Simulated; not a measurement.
**Mending a single-point calculation on Nb2N**

System: Nb2N (P-3m1, 3 atoms in the cell).
Method of the first run: DFT, PBE, plane waves, PAW, PAW set soft_1, no spin polarisation.

The structure derives from a Materials Project entry. The run did not end well. Text and figures count atoms from 1; the logs count them from 0 in places.

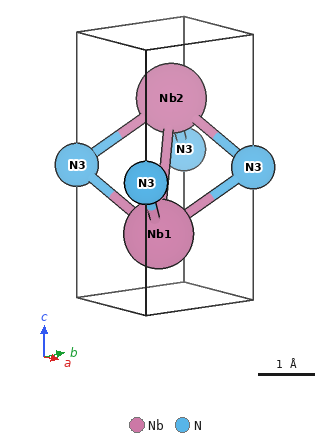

Fig. 1: The input geometry (ball-and-stick view of the cell of the calculation, seen slightly off an axis; atoms are numbered from 1 in the order of the input). An atom can appear more than once, as a periodic image.

### Input file, the first run
```yaml
crystal:
  lattice:
    - [3.224749298, 0.0, 0.0]
    - [-1.612374649, 2.7927148129, 0.0]
    - [0.0, 0.0, 4.8455179369]
  atoms:
    - { symbol: Nb, position: [0.6666666667, 0.3333333333, 0.2657746782] }
    - { symbol: Nb, position: [0.3333333333, 0.6666666667, 0.7342253218] }
    - { symbol: "N", position: [0.0, 0.0, 0.5] }
basis:
  ecutwfc: 520.0
kpoints:
  mp_grid: { grid: [15, 15, 8] }
hamiltonian:
  xc: pbe
  pseudopotentials: { kind: paw, paw: { folder: soft_1 } }
scf:
  occupations: { method: gaussian, width: 0.15 }
  max_iter: 5
output:
  forces: true
  eigenvalues: true
  stress: true
```

Command:
```bash
dft run input.yaml --threads 2 --pin off --max-ram 4096MiB --backend cpu --events-out ev --progress --plain --runs-dir out
```

Hardware: 2 threads of Arm Neoverse N1, 98 GiB of memory available, shared host.

### Output, shortened to warnings, some set-up lines, iterations and results (the first run)
```
Error: did not converge after 5 iterations: dr2 = 2.67e-4 (threshold 1.00e-7), under the density mixer `msr1`, which `scf.mixing.algorithm: auto` chose by the deck's other keys (type `scf.mixing.algorithm: msr1` to keep it); raise `scf.max_iter`, which need not help a stalled SCF, or adjust the mixing (`scf.mixing`) or, under a smearing, its width (`scf.occupations.width`, in either direction: …
Basis set: ecut = 520 eV, 1141 PW (Γ), exchange–correlation on 48×48×80 points (8 copies of the dense FFT grid, shifted against one another)
Symmetry: 12 space group operations
k-points: 192 of 1800
Initial density: superposition of atomic densities (chi_scale 0.1, normalization cell, long waves kept (reshape's long-wave potential 0.05 eV rms))
[...]
SCF iter   1: F=—  HF=-9492.042105 eV  |F-HF|=—  |Δ(HF+E_count)|=         —  Δρ=7.44e-2  dr2=3.57e0  ethr=3.10e-3  ⟨swp⟩=5.0  Hψ=15711  notcnv=0
SCF iter   2: F=—  HF=-9491.333258 eV  |F-HF|=—  |Δ(HF+E_count)|=   7.09e-1  Δρ=4.41e-2  dr2=1.24e0  ethr=3.10e-3  ⟨swp⟩=2.8  Hψ=8148  notcnv=0  defer=40
SCF iter   3: F=—  HF=-9490.999505 eV  |F-HF|=—  |Δ(HF+E_count)|=   3.34e-1  Δρ=9.30e-3  dr2=1.07e-1  ethr=3.10e-3  ⟨swp⟩=5.1  Hψ=28880  notcnv=0
SCF iter   4: F=—  HF=-9490.978853 eV  |F-HF|=—  |Δ(HF+E_count)|=   2.07e-2  Δρ=3.27e-3  dr2=1.19e-2  ethr=3.44e-4  ⟨swp⟩=3.9  Hψ=24805  notcnv=0
SCF iter   5: F=—  HF=-9490.976571 eV  |F-HF|=—  |Δ(HF+E_count)|=   2.28e-3  Δρ=8.67e-4  dr2=2.67e-4  ethr=3.84e-5  ⟨swp⟩=3.4  Hψ=22652  notcnv=0
Error: did not converge after 5 iterations: dr2 = 2.67e-4 (threshold 1.00e-7), under the density mixer `msr1`, which `scf.mixing.algorithm: auto` chose by the deck's other keys (type `scf.mixing.algorithm: msr1` to keep it); raise `scf.max_iter`, which need not help a stalled SCF, or adjust the …
```

**What went wrong, and how is the input to be mended?**

This input holds a deliberate fault: too few SCF iterations. The cap is below what the field needs. The run did not converge: “did not converge after 5 iterations: dr2 = 2.67e-4 (threshold 1.00e-7), under the density mixer `msr1`, which `scf.mixing.algorithm: auto` chose by the deck's other keys (type `scf.mixing.algorithm: msr1` to keep it) …” Its last values aren't those of a finished run.

A run of the same system that converges differs from this input as follows (lines with − go, lines with + come):
```diff
-  max_iter: 5
```

### Output, shortened to warnings, some set-up lines, iterations and results (the second run)
```
Basis set: ecut = 520 eV, 1141 PW (Γ), exchange–correlation on 48×48×80 points (8 copies of the dense FFT grid, shifted against one another)
Symmetry: 12 space group operations
k-points: 192 of 1800
Initial density: superposition of atomic densities (chi_scale 0.1, normalization cell, long waves kept (reshape's long-wave potential 0.05 eV rms))
[...]
SCF iter   1: F=—  HF=-9492.042105 eV  |F-HF|=—  |Δ(HF+E_count)|=         —  Δρ=7.44e-2  dr2=3.57e0  ethr=3.10e-3  ⟨swp⟩=5.0  Hψ=15711  notcnv=0
SCF iter   2: F=—  HF=-9491.333258 eV  |F-HF|=—  |Δ(HF+E_count)|=   7.09e-1  Δρ=4.41e-2  dr2=1.24e0  ethr=3.10e-3  ⟨swp⟩=2.8  Hψ=8148  notcnv=0  defer=40
SCF iter   3: F=—  HF=-9491.000356 eV  |F-HF|=—  |Δ(HF+E_count)|=   3.33e-1  Δρ=9.36e-3  dr2=1.09e-1  ethr=3.10e-3  ⟨swp⟩=3.3  Hψ=7582  notcnv=0  defer=40
SCF iter   4: F=—  HF=-9490.978855 eV  |F-HF|=—  |Δ(HF+E_count)|=   2.15e-2  Δρ=3.25e-3  dr2=1.20e-2  ethr=3.51e-4  ⟨swp⟩=2.0  Hψ=6854  notcnv=0  defer=37
SCF iter   5: F=—  HF=-9490.976588 eV  |F-HF|=—  |Δ(HF+E_count)|=   2.27e-3  Δρ=8.74e-4  dr2=2.92e-4  ethr=3.87e-5  ⟨swp⟩=2.1  Hψ=5317  notcnv=0  defer=37
SCF iter   6: F=—  HF=-9490.976618 eV  |F-HF|=—  |Δ(HF+E_count)|=   2.99e-5  Δρ=1.78e-4  dr2=7.09e-6  ethr=9.43e-7  ⟨swp⟩=2.0  Hψ=5160  notcnv=0  defer=37
SCF iter   7: F=—  HF=-9490.976614 eV  |F-HF|=—  |Δ(HF+E_count)|=   3.42e-6  Δρ=2.77e-5  dr2=1.06e-7  ethr=2.29e-8  ⟨swp⟩=2.9  Hψ=6990  notcnv=0  defer=37
SCF iter   8: F=-9490.976614 eV  HF=-9490.976614 eV  |F-HF|=8.55e-10  |Δ(HF+E_count)|=   1.09e-7  Δρ=2.93e-6  dr2=1.24e-9  ethr=3.23e-10  ⟨swp⟩=6.0  Hψ=15912  notcnv=0
SCF 1 converged in 8 iterations: F = -9490.976614 eV  dr2 = 1.24e-9
SCF converged after 8 iterations
Free energy (F): -9490.976614 eV
Harris-Foulkes:  -9490.976614 eV  (|F-HF|=8.55e-10)
Internal energy: -9490.965981 eV  (E = F + TS)
E sigma→0 (E₀):  -9490.971298 eV
Entropy (-TS):   -0.010633 eV (-3.544 meV/atom)
Fermi energy:    17.025633 eV
--- Per-component energies (eV) ---
  E_band       = -153.077943
  E_kinetic    = 870.080744
  E_local      = -1611.804745  (includes V_loc(G=0)·N_el)
  E_nonlocal   = 221.799344
  E_hartree    = 547.970348
  E_xc         = -390.061632
  E_vxc        = -475.616754  (∫ρ·V_xc dr)
  E_paw        = -6290.962114  (= ΣΔE_a)
  E_vpaw       = -253.477554  (= ΣTr[D̂ρ^β])
  E_aug_tail   = 0.000015  (compensation charges beyond the density's cutoff)
  E_ewald      = -2837.987943
  E_smearing   = -0.010633  (= −TS)
  E_closure    = -0.000000  (closes the sum)
  Σ components = -9490.976614   (vs F -9490.976614, Δ=0.00e0)
--- Forces (eV/Å), atoms counted from 1 ---
  atom   1  Nb    -0.00000000     0.00000000    -0.71950707
  atom   2  Nb     0.00000000    -0.00000000     0.71950707
  atom   3  N     -0.00000000     0.00000000     0.00000000
  max |Σ_I F_I| component: 2.22e-16 eV/Å
--- Stress (GPa, compression-positive) ---
       -8.970114       0.000000       0.000000
        0.000000      -8.970114       0.000000
        0.000000       0.000000      -6.252128
  P = ⅓ Tr σ = -8.0641 GPa (-80.641 kbar)
```

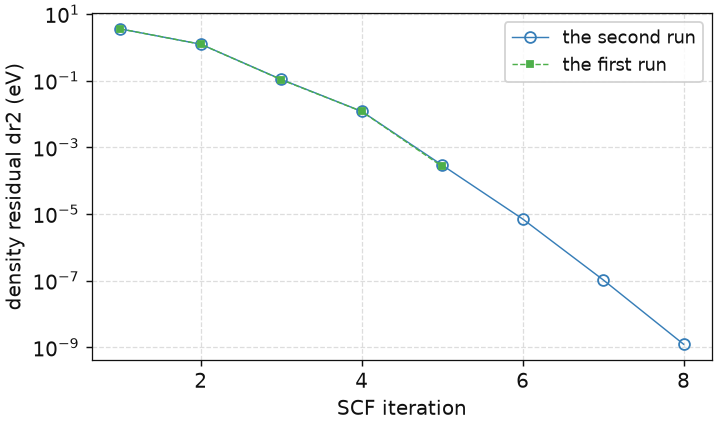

Fig. 2: Convergence of the two runs: density residual dr2 against the SCF iteration. The second run takes 8 iterations in all, and the first run stops after 5.

### The two runs side by side

| quantity | the first run | the second run |
| --- | --- | --- |
| outcome | not converged | converged |
| free energy per atom (eV) | – | −3163.6589 |
| gap on the mesh (eV) | – | 0.00 |
| pressure (GPa) | – | −8.06 |
| volume per atom (Å³) | – | 14.55 |
| largest force (eV/Å) | – | 0.720 |
| SCF iterations | – | 8 |
| irreducible k-points | – | 192 |
| plane waves at Γ | – | 1141 |
| wall time (shared host) | 11 s | 11 s |

Notes on the second run: The cell holds an odd number of electrons but the run has no spin polarisation. The cell is under a tension of 8.1 GPa at this level, so it is not at its volume of zero pressure.
